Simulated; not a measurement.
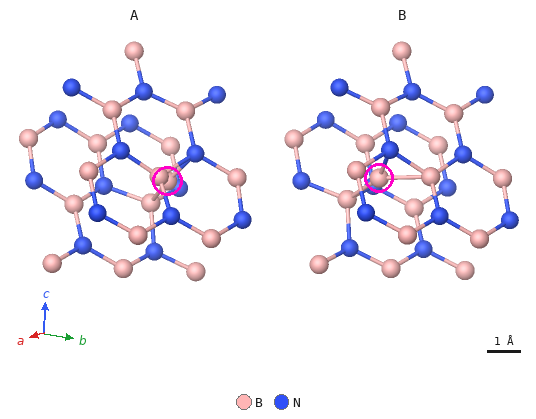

The two relaxed end points of a path for a defect cell of composition B17N16 (33 atoms in the cell). The picture is a ball-and-stick view of the atoms within 4.0 Å of the middle of the path, seen slightly off an axis. The moving atom is ringed, with any periodic copies. Bonds to atoms that aren't drawn are left out.

The calculation used an electronic-structure code, DFT PBE+D3(BJ), scalar-relativistic, plane waves, PAW.

Set-up: plane-wave cutoff 420 eV; k-point mesh 2 × 2 × 2; Gaussian smearing 0.02 eV; spin collinear; 3 movable images; climbing image.

What barrier does the band find between them, and by what path?

The two ends have the same energy, and the highest point, image 2, lies 1.18 eV above the start. A B atom travels furthest, 1.95 Å from end to end, along [1 −1 0], on a path that bends up to 0.25 Å away from the straight line. At the highest image its nearest neighbour (B) is 1.75 Å away, against 1.50 Å at the start, and the surrounding atoms stand up to 0.35 Å off the mean of their end positions. Breaking: B–B (1.71 → 3.01 Å), B–N (1.50 → 2.67 Å). Forming: B–B (3.01 → 1.71 Å), B–N (2.67 → 1.50 Å). The band converged in 9 iterations, with a climbing image at the top.

Energies of the converged images:

```csv
image,path (Å),E (eV)
0,0.00,0.000
1,0.72,0.496
2,1.45,1.184
3,2.17,0.496
4,2.90,0.000
```

The geometry at the top of the path:

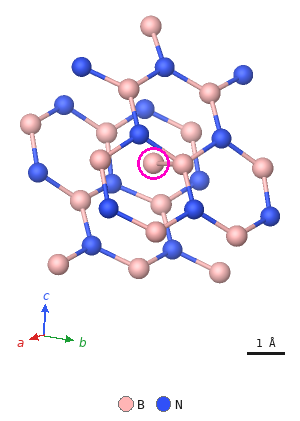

Limits of the set-up: the periodic images lie only 6.7 Å apart, so the values are limited by the cell's size.

Cost: 3.8 min on 4 threads of Intel(R) Xeon(R) 6975P-C (Granite Rapids) (shared host), peak memory 1.8 GiB.
